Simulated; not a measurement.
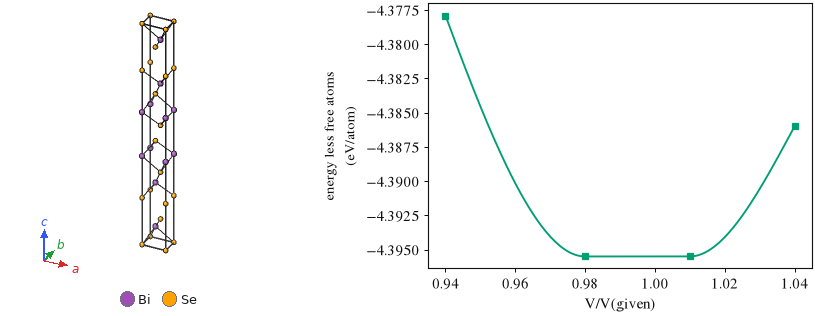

Plotted: energy less free atoms against V/V(given) for Bi₂Se₃, space group R-3m (No. 166). The conventional cell is drawn beside the plot.

The given structure:
```yaml
crystal:
  lattice:
    - [2.07150, 1.19600, 9.54530]
    - [-2.07150, 1.19600, 9.54530]
    - [0.00000, -2.39200, 9.54530]
  atoms:
    - { symbol: Bi, position: [0.40080, 0.40080, 0.40080] }
    - { symbol: Bi, position: [0.59920, 0.59920, 0.59920] }
    - { symbol: Se, position: [0.00000, 0.00000, 0.00000] }
    - { symbol: Se, position: [0.21170, 0.21170, 0.21170] }
    - { symbol: Se, position: [0.78830, 0.78830, 0.78830] }
```

How it was computed, with an electronic-structure code: periodic Kohn-Sham DFT of a crystal at fixed atoms, scaled to the stated factor times the given cell; pressure positive in compression, energy less spherical unpolarised free atoms. Level: PBEsol, no spin-orbit coupling.

- method: all-electron LAPW
- relativity: scalar
- k mesh: 6×6×6
- occupations: Fermi–Dirac
- smearing width: 0.03 eV
- basis error target: 0.5 (meV/atom)
- nucleus: Gaussian

V(given) is 28.38 Å³/atom.

From this curve and the settings, what does the calculation give for the pressure at the same points?

The pressure falls from 4.100 GPa at V/V(given) 0.94 to −2.571 GPa at 1.04, and changes sign near 1.00.

```tsv
V/V(given)	pressure (GPa)
0.94	4.100
0.98	0.986
1.01	-0.939
1.04	-2.571
```

Note: no spin-orbit coupling on heavy atoms; small gap, it may come from the mesh; the atomic fractions, and in a volume scan the shape, are frozen while scaling, which makes layered, chain and framework solids too stiff.

Cost: 4 timed runs behind this (inputs of 5 atoms) needed 73 to 86 s of wall time each, on 2 threads of Arm Neoverse V2. Launch command: `dft run input.yaml --threads 2 --pin off --max-ram 8192MiB --backend cpu --events-out ev --progress --plain --runs-dir out`. The hosts were shared with other jobs. The program was a development build.
